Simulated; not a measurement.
Run report: PtSe$_{2}$ (charge +4), geometry relaxation (part 1 of 2)

System: PtSe$_{2}$ (P-3m1, 3 atoms in the cell, total charge +4).
Method: DFT, r2SCAN, plane waves, PAW, no spin polarisation.

The structure derives from an entry of the Crystallography Open Database. Some settings of this run were made unusual or wrong on purpose. Figures and captions count atoms from 1; the log counts them from 0 in places.

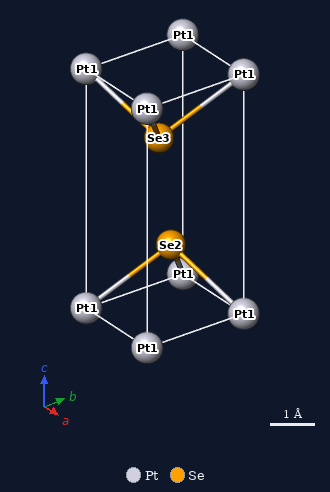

The structure as given in the input (ball-and-stick view of the cell of the calculation, seen slightly off an axis; atoms are numbered from 1 in the order of the input). An atom can appear more than once, as a periodic image. Near neighbours in the periodic cell (some may lie outside the picture): Pt has 6 Se at 2.49 Å; Se has 3 Pt at 2.49 Å.

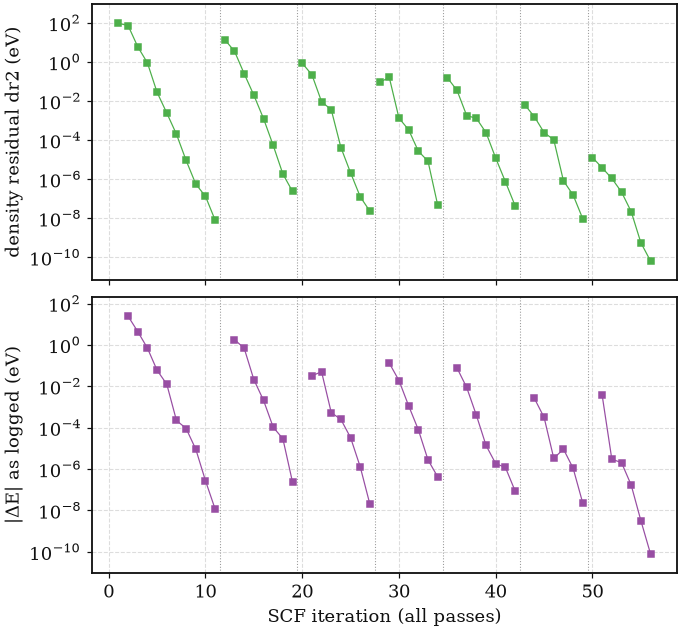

Convergence of the self-consistent field: density residual dr2 and size of the energy change against the SCF iteration. The dotted lines part the SCF passes of the relaxation: geometry steps, rejected trials and re-solves on a re-selected basis. The 7 passes take 7 to 11 iterations each, 56 in all.

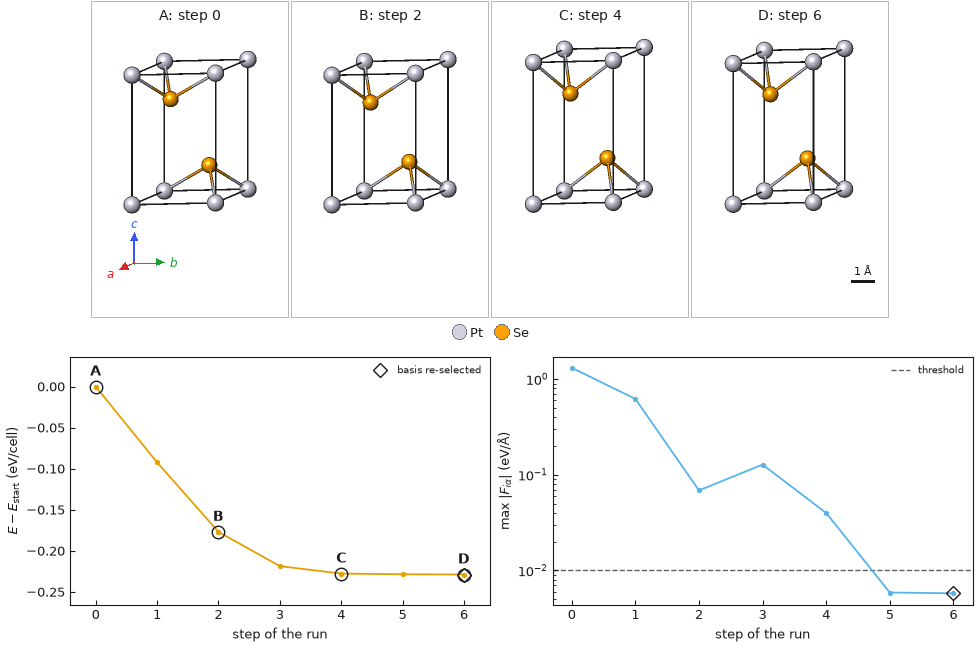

Frames of the relaxation (ball-and-stick view of the cell of the calculation, seen slightly off an axis) above the curves, on which the letters mark them (the first geometry is step 0 here and step 1 in the log).

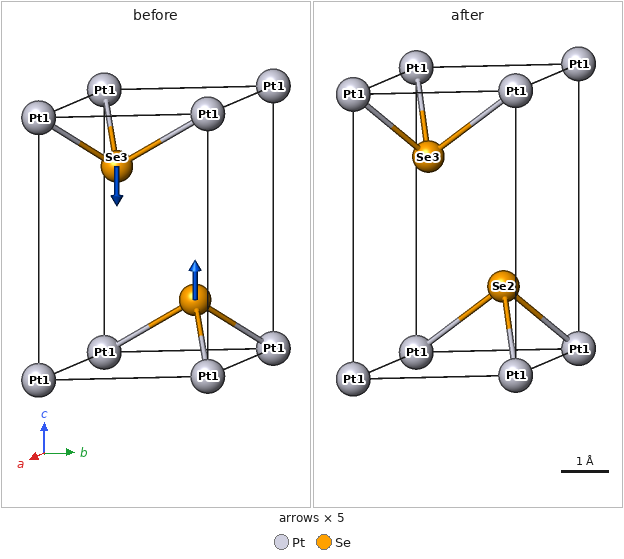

Before (left) and after (right) the relaxation, at one scale (ball-and-stick view of the cell of the calculation, seen slightly off an axis). The blue arrows give the displacements (without the part carried along by the change of the cell), magnified 5 times. The largest moves relative to the cell, 0.18 Å, are those of Se2 and Se3. Pt stays in place. The drawn cell changes at constant volume: a = b 3.680 → 3.534 Å (−4.0 %), c 5.757 → 6.244 Å (+8.5 %). Among the contacts that change: Pt1–Se2 2.490 → 2.584 Å. Among the angles that change: Se2–Pt1–Se3 84.7° → 93.7°, Pt1–Se3–Pt1 95.3° → 86.3°, Se2–Pt1–Se2 95.3° → 86.3°. The space group stays P-3m1 (No. 164). The energy falls by 0.228 eV per cell of the calculation in 5 geometry steps. Largest force component: 1.3 eV/Å at the start, 0.0058 eV/Å at the end. Pressure: −6.69 GPa at the start and −15.07 GPa at the end. A last SCF at the same geometry on a re-selected plane-wave basis shifts the energy by −0.3 meV per cell of the calculation. (Atoms are counted from 1 in the order of the input.)

The input and output of the run follow.

**Input file**
```yaml
crystal:
  lattice:
    - [3.6802137772, 0.0, 0.0]
    - [-1.8401068886, 3.1871586224, 0.0]
    - [0.0, 0.0, 5.7568742373]
  atoms:
    - { symbol: Pt, position: [0.0, 0.0, 0.0] }
    - { symbol: Se, position: [0.3333333333, 0.6666666667, 0.2254110361] }
    - { symbol: Se, position: [0.6666666667, 0.3333333333, 0.7745889639] }
basis:
  ecutwfc: 500
kpoints:
  mp_grid: { grid: [12, 12, 6] }
hamiltonian:
  xc: r2scan
scf:
  occupations: { method: gaussian, width: 0.02 }
  max_iter: 50
output:
  forces: true
  eigenvalues: true
  stress: true
relax:
  adjacent_minimum: "off"
  f_tol: 0.01
  max_steps: 30
  cell: { stress_tol: 0.1, fix: [volume] }
total_charge: 4
```

Command:
```bash
dft run input.yaml --threads 1 --pin off --max-ram 2560MiB --backend cpu --events-out ev --progress --plain --runs-dir out
```

**Output**
```
The last accepted step is kept in [file] (removed where the run ends without a failure and the disk answers)
Engine: dft, aarch64-unknown-linux-gnu
Pseudopotentials: kind: paw
Pseudopotential: Pt, paw, valence charge 18, recommended cutoff 500 eV (meta_gga), Pt.paw
Pseudopotential: Se, paw, valence charge 16, recommended cutoff 500 eV (meta_gga), Se.paw
Functional definition: r2SCAN
  parameter k0 = 0.174
  parameter k1 = 0.065
  parameter a1 = 4.9479
  exchange = r2scan_x(k0 = k0, k1 = k1, a1 = a1)
  correlation = r2scan_c
Crystal: 3 atoms, lattice volume = 67.525 Å³
Basis set: ecut = 500 eV, 1737 PW (Γ), exchange–correlation on 108×108×180 points (64 copies of the dense FFT grid, shifted against one another)
Bands: 28, of which v1, the nominal top of the filled ones, is band 23 counted from 1 (22 counted from 0)
Symmetry: 12 space group operations
Space group: P-3m1 (ITA 164), of the structure as read, at distance tolerance 4.1e-5 Å
k-points: 100 of 864
Non-local potential: Pt, projectors of the file, l = 0: 3, l = 1: 2, l = 2: 2, l = 3: 1
Non-local potential: Se, projectors of the file, l = 0: 2, l = 1: 2, l = 2: 3, l = 3: 1
PAW form: soft (Blöchl's): semilocal exchange-correlation on the pseudo side does not see the compensation charge
PAW frozen core: Pt, regenerated for the run's functional (the file was generated under x = pbe(κ = 0.804, μ = 0.2195149727645171), c = pbe(β = 0.06672455060314922))
PAW frozen core: Se, regenerated for the run's functional (the file was generated under x = pbe(κ = 0.804, μ = 0.2195149727645171), c = pbe(β = 0.06672455060314922))
PAW one-centre angular grid: Pt, 590 points (default); XC on 160 Gauss nodes
PAW one-centre angular grid: Se, 590 points (default); XC on 160 Gauss nodes
Initial density: superposition of atomic densities (neutral atoms scaled as one to the charged cell's electrons: chi_scale 0, normalization atom), corrected by the library's trained network
Initial wavefunctions: pseudopotential atomic-orbital guess
Functional: x = r2scan, c = r2scan; τ floored in thin density (d = 2e-4 eV/Å³)
SCF iter   1: F=—  HF=-23561.238471 eV  |F-HF|=—  |Δ(HF+E_count)|=         —  Δρ=3.32e-1  dr2=9.60e1  dr2_τ=3.48e0  ethr=1.77e-3  ⟨swp⟩=8.9  Hψ=15956  notcnv=0
preconditioner: auto → LDOS  [metal: Δε(μ)=0.009 eV  Ē_g=10.806 eV  σ=0.020 eV  W_gap=0.26  n_scr=22 (ndim 8)  ℏωp=19.2 eV  f_vac=0.126  D(μ)=3.57/eV (n_scr^D=34)  β→1.0]
SCF iter   2: F=—  HF=-23536.682282 eV  |F-HF|=—  |Δ(HF+E_count)|=    2.46e1  Δρ=2.86e-1  dr2=7.43e1  dr2_τ=2.03e1  ethr=1.77e-3  ⟨swp⟩=5.2  Hψ=8424  notcnv=0  defer=60
SCF iter   3: F=—  HF=-23532.239328 eV  |F-HF|=—  |Δ(HF+E_count)|=    4.44e0  Δρ=6.20e-2  dr2=6.09e0  dr2_τ=4.48e-1  ethr=1.77e-3  ⟨swp⟩=4.0  Hψ=7830  notcnv=0  defer=72
SCF iter   4: F=—  HF=-23531.535425 eV  |F-HF|=—  |Δ(HF+E_count)|=   7.04e-1  Δρ=2.39e-2  dr2=9.06e-1  dr2_τ=1.15e-2  ethr=1.77e-3  ⟨swp⟩=3.0  Hψ=5091  notcnv=0  defer=58
SCF iter   5: F=—  HF=-23531.475688 eV  |F-HF|=—  |Δ(HF+E_count)|=   5.97e-2  Δρ=5.74e-3  dr2=2.81e-2  dr2_τ=1.01e-3  ethr=1.77e-3  ⟨swp⟩=2.9  Hψ=3925  notcnv=0  defer=59
SCF iter   6: F=—  HF=-23531.488388 eV  |F-HF|=—  |Δ(HF+E_count)|=   1.27e-2  Δρ=1.62e-3  dr2=2.47e-3  dr2_τ=1.85e-4  ethr=6.10e-5  ⟨swp⟩=3.1  Hψ=4831  notcnv=0  defer=57
SCF iter   7: F=—  HF=-23531.488613 eV  |F-HF|=—  |Δ(HF+E_count)|=   2.25e-4  Δρ=5.16e-4  dr2=2.03e-4  dr2_τ=7.89e-6  ethr=5.37e-6  ⟨swp⟩=2.7  Hψ=5393  notcnv=0  defer=57
SCF iter   8: F=—  HF=-23531.488704 eV  |F-HF|=—  |Δ(HF+E_count)|=   9.16e-5  Δρ=1.20e-4  dr2=9.19e-6  dr2_τ=6.81e-7  ethr=4.41e-7  ⟨swp⟩=2.0  Hψ=3617  notcnv=0  defer=57
SCF iter   9: F=—  HF=-23531.488714 eV  |F-HF|=—  |Δ(HF+E_count)|=   9.09e-6  Δρ=2.84e-5  dr2=5.67e-7  dr2_τ=4.91e-8  ethr=2.00e-8  ⟨swp⟩=2.0  Hψ=3666  notcnv=0  defer=57
SCF iter  10: F=—  HF=-23531.488714 eV  |F-HF|=—  |Δ(HF+E_count)|=   2.75e-7  Δρ=1.10e-5  dr2=1.34e-7  dr2_τ=4.56e-9  ethr=2.17e-10  ⟨swp⟩=9.6  Hψ=14289  notcnv=0
SCF iter  11: F=-23531.488714 eV  HF=-23531.488714 eV  |F-HF|=2.57e-9  |Δ(HF+E_count)|=   1.16e-8  Δρ=2.89e-6  dr2=8.05e-9  dr2_τ=1.50e-10  ethr=2.17e-10  ⟨swp⟩=4.0  Hψ=8625  notcnv=0
SCF 1 converged in 11 iterations: F = -23531.488714 eV  dr2 = 8.05e-9
  greatest PAW one-centre occupation: 1.000 electrons in one spin orbital (limit 2), on the Pt atom at site 0 (counted from 0), in its partial waves of l = 0
relax step   1: F+E_penalty+E_count = -23531.48871387 eV  Δ(F+E_penalty+E_count) = +0.000e0 eV  max|allowed force component| = 1.314e0 eV/Å  Δτ_max = 0.0000 Å  P = -6.686 GPa  Ω = 67.525 Å³  fix = [volume]  reactions: volume -6.686 GPa  (11 SCF iters, dr2 threshold 1.00e-7 eV, accepted)
Basis set: ecut = 500 eV, 1713 PW (Γ), exchange–correlation on 108×108×180 points (64 copies of the dense FFT grid, shifted against one another)
Initial density: handed on by an earlier stage of this run
Initial wavefunctions: those handed on with the density
SCF iter   1: F=—  HF=-23534.109272 eV  |F-HF|=—  |Δ(HF+E_count)|=         —  Δρ=1.39e-1  dr2=1.39e1  dr2_τ=5.72e-1  ethr=3.10e-3  ⟨swp⟩=6.0  Hψ=11546  notcnv=0
preconditioner: auto → LDOS  [metal: Δε(μ)=0.002 eV  Ē_g=7.141 eV  σ=0.020 eV  W_gap=0.05  n_scr=22 (ndim 8)  ℏωp=19.2 eV  f_vac=0.159  D(μ)=6.46/eV (n_scr^D=96)  β→1.0]
SCF iter   2: F=—  HF=-23532.297204 eV  |F-HF|=—  |Δ(HF+E_count)|=    1.81e0  Δρ=6.67e-2  dr2=3.59e0  dr2_τ=6.63e-2  ethr=3.10e-3  ⟨swp⟩=4.0  Hψ=6782  notcnv=0  defer=67
SCF iter   3: F=—  HF=-23531.599829 eV  |F-HF|=—  |Δ(HF+E_count)|=   6.97e-1  Δρ=2.04e-2  dr2=2.54e-1  dr2_τ=1.82e-1  ethr=3.10e-3  ⟨swp⟩=2.9  Hψ=5643  notcnv=0  defer=66
SCF iter   4: F=—  HF=-23531.578718 eV  |F-HF|=—  |Δ(HF+E_count)|=   2.11e-2  Δρ=4.58e-3  dr2=2.01e-2  dr2_τ=1.81e-3  ethr=5.53e-4  ⟨swp⟩=2.2  Hψ=4607  notcnv=0  defer=63
SCF iter   5: F=—  HF=-23531.580826 eV  |F-HF|=—  |Δ(HF+E_count)|=   2.11e-3  Δρ=1.27e-3  dr2=1.28e-3  dr2_τ=4.90e-5  ethr=4.38e-5  ⟨swp⟩=2.0  Hψ=3334  notcnv=0  defer=63
SCF iter   6: F=—  HF=-23531.580932 eV  |F-HF|=—  |Δ(HF+E_count)|=   1.06e-4  Δρ=2.19e-4  dr2=5.43e-5  dr2_τ=1.36e-6  ethr=2.78e-6  ⟨swp⟩=1.9  Hψ=3103  notcnv=0  defer=63
SCF iter   7: F=—  HF=-23531.580961 eV  |F-HF|=—  |Δ(HF+E_count)|=   2.94e-5  Δρ=5.12e-5  dr2=1.86e-6  dr2_τ=1.29e-7  ethr=1.18e-7  ⟨swp⟩=2.0  Hψ=4661  notcnv=0  defer=63
SCF iter   8: F=-23531.580962 eV  HF=-23531.580961 eV  |F-HF|=4.13e-7  |Δ(HF+E_count)|=   2.30e-7  Δρ=2.16e-5  dr2=2.38e-7  dr2_τ=3.02e-8  ethr=6.52e-10  ⟨swp⟩=9.5  Hψ=13949  notcnv=0
SCF 2 converged in 8 iterations: F = -23531.580962 eV  dr2 = 2.38e-7
relax step   2: F+E_penalty+E_count = -23531.58096181 eV  Δ(F+E_penalty+E_count) = -9.225e-2 eV  max|allowed force component| = 6.212e-1 eV/Å  Δτ_max = 0.1950 Å  P = -17.283 GPa  Ω = 67.525 Å³  energy of the carried Pulay correction = +3.823e-17 eV  fix = [volume]  reactions: volume -17.283 GPa  (8 SCF iters, dr2 threshold 3.00e-7 eV, accepted)
iter 1 solved again at ethr=1.87e-3 eV; its pass at ethr=3.10e-3 eV (dr2=8.62e-1 eV) is discarded
SCF iter   1: F=—  HF=-23531.748350 eV  |F-HF|=—  |Δ(HF+E_count)|=         —  Δρ=3.66e-2  dr2=8.68e-1  dr2_τ=1.03e-1  ethr=1.87e-3  ⟨swp⟩=1.0  Hψ=13756  notcnv=0
preconditioner: auto → LDOS  [metal: Δε(μ)=0.008 eV  Ē_g=7.753 eV  σ=0.020 eV  W_gap=0.22  n_scr=22 (ndim 8)  ℏωp=19.2 eV  f_vac=0.198  D(μ)=3.98/eV (n_scr^D=34)  β→1.0]
SCF iter   2: F=—  HF=-23531.715719 eV  |F-HF|=—  |Δ(HF+E_count)|=   3.26e-2  Δρ=1.75e-2  dr2=2.25e-1  dr2_τ=5.35e-3  ethr=1.87e-3  ⟨swp⟩=3.0  Hψ=5647  notcnv=0
SCF iter   3: F=—  HF=-23531.665295 eV  |F-HF|=—  |Δ(HF+E_count)|=   5.04e-2  Δρ=3.54e-3  dr2=9.36e-3  dr2_τ=3.50e-3  ethr=4.90e-4  ⟨swp⟩=3.0  Hψ=5357  notcnv=0  defer=46
SCF iter   4: F=—  HF=-23531.665833 eV  |F-HF|=—  |Δ(HF+E_count)|=   5.38e-4  Δρ=1.70e-3  dr2=3.64e-3  dr2_τ=1.90e-4  ethr=2.03e-5  ⟨swp⟩=2.3  Hψ=4405  notcnv=0  defer=50
SCF iter   5: F=—  HF=-23531.665582 eV  |F-HF|=—  |Δ(HF+E_count)|=   2.51e-4  Δρ=2.89e-4  dr2=4.21e-5  dr2_τ=8.94e-6  ethr=7.91e-6  ⟨swp⟩=2.0  Hψ=3146  notcnv=0  defer=50
SCF iter   6: F=—  HF=-23531.665615 eV  |F-HF|=—  |Δ(HF+E_count)|=   3.30e-5  Δρ=4.74e-5  dr2=2.13e-6  dr2_τ=8.17e-8  ethr=9.15e-8  ⟨swp⟩=2.0  Hψ=3666  notcnv=0  defer=50
SCF iter   7: F=—  HF=-23531.665616 eV  |F-HF|=—  |Δ(HF+E_count)|=   1.26e-6  Δρ=1.63e-5  dr2=1.26e-7  dr2_τ=2.15e-8  ethr=6.52e-10  ⟨swp⟩=8.0  Hψ=13526  notcnv=0
SCF iter   8: F=-23531.665616 eV  HF=-23531.665616 eV  |F-HF|=1.31e-8  |Δ(HF+E_count)|=   1.96e-8  Δρ=5.42e-6  dr2=2.30e-8  dr2_τ=1.70e-9  ethr=2.74e-10  ⟨swp⟩=4.8  Hψ=10792  notcnv=0
SCF 3 converged in 8 iterations: F = -23531.665616 eV  dr2 = 2.30e-8
relax step   3: F+E_penalty+E_count = -23531.66561595 eV  Δ(F+E_penalty+E_count) = -8.465e-2 eV  max|allowed force component| = 6.871e-2 eV/Å  Δτ_max = 0.0488 Å  P = -14.808 GPa  Ω = 67.525 Å³  energy of the carried Pulay correction = +5.882e-18 eV  fix = [volume]  reactions: volume -14.808 GPa  (8 SCF iters, dr2 threshold 3.00e-7 eV, accepted)
Basis set: ecut = 500 eV, 1739 PW (Γ), exchange–correlation on 108×108×180 points (64 copies of the dense FFT grid, shifted against one another)
iter 1 solved again at ethr=1.92e-4 eV; its pass at ethr=3.10e-3 eV (dr2=8.83e-2 eV) is discarded
SCF iter   1: F=—  HF=-23531.593197 eV  |F-HF|=—  |Δ(HF+E_count)|=         —  Δρ=1.20e-2  dr2=9.23e-2  dr2_τ=1.50e-1  ethr=1.92e-4  ⟨swp⟩=1.5  Hψ=14555  notcnv=0
preconditioner: auto → LDOS  [insulator: Δε(μ)=0.025 eV  Ē_g=7.727 eV  σ=0.020 eV  W_gap=0.62  n_scr=22 (ndim 8)  ℏωp=19.2 eV  f_vac=0.203  D(μ)=1.18/eV (n_scr^D=2)  ε∞_Penn≈7.2  β→1.0]
SCF iter   2: F=—  HF=-23531.725223 eV  |F-HF|=—  |Δ(HF+E_count)|=   1.32e-1  Δρ=1.14e-2  dr2=1.62e-1  dr2_τ=1.57e-2  ethr=1.92e-4  ⟨swp⟩=3.0  Hψ=5993  notcnv=0
SCF iter   3: F=—  HF=-23531.706086 eV  |F-HF|=—  |Δ(HF+E_count)|=   1.91e-2  Δρ=1.71e-3  dr2=1.35e-3  dr2_τ=2.05e-4  ethr=1.92e-4  ⟨swp⟩=2.0  Hψ=3924  notcnv=0  defer=51
SCF iter   4: F=—  HF=-23531.707232 eV  |F-HF|=—  |Δ(HF+E_count)|=   1.15e-3  Δρ=6.35e-4  dr2=3.41e-4  dr2_τ=5.05e-5  ethr=2.94e-6  ⟨swp⟩=2.0  Hψ=5204  notcnv=0  defer=56
SCF iter   5: F=—  HF=-23531.707313 eV  |F-HF|=—  |Δ(HF+E_count)|=   8.02e-5  Δρ=1.52e-4  dr2=2.76e-5  dr2_τ=3.45e-7  ethr=7.42e-7  ⟨swp⟩=2.0  Hψ=3651  notcnv=0  defer=56
SCF iter   6: F=—  HF=-23531.707315 eV  |F-HF|=—  |Δ(HF+E_count)|=   2.80e-6  Δρ=9.00e-5  dr2=8.43e-6  dr2_τ=4.54e-7  ethr=6.01e-8  ⟨swp⟩=2.1  Hψ=3515  notcnv=0  defer=56
SCF iter   7: F=-23531.707316 eV  HF=-23531.707316 eV  |F-HF|=1.90e-8  |Δ(HF+E_count)|=   4.22e-7  Δρ=1.10e-5  dr2=4.83e-8  dr2_τ=6.32e-9  ethr=6.52e-10  ⟨swp⟩=6.4  Hψ=13309  notcnv=0
SCF 4 converged in 7 iterations: F = -23531.707316 eV  dr2 = 4.83e-8
```

Timing: a run of the calculation behind this (3 atoms in its input) took 2.7 min (wall time) on one thread of Arm Neoverse V2, with a peak memory of 0.62 GiB. The host was shared with other jobs. The program was a development build.
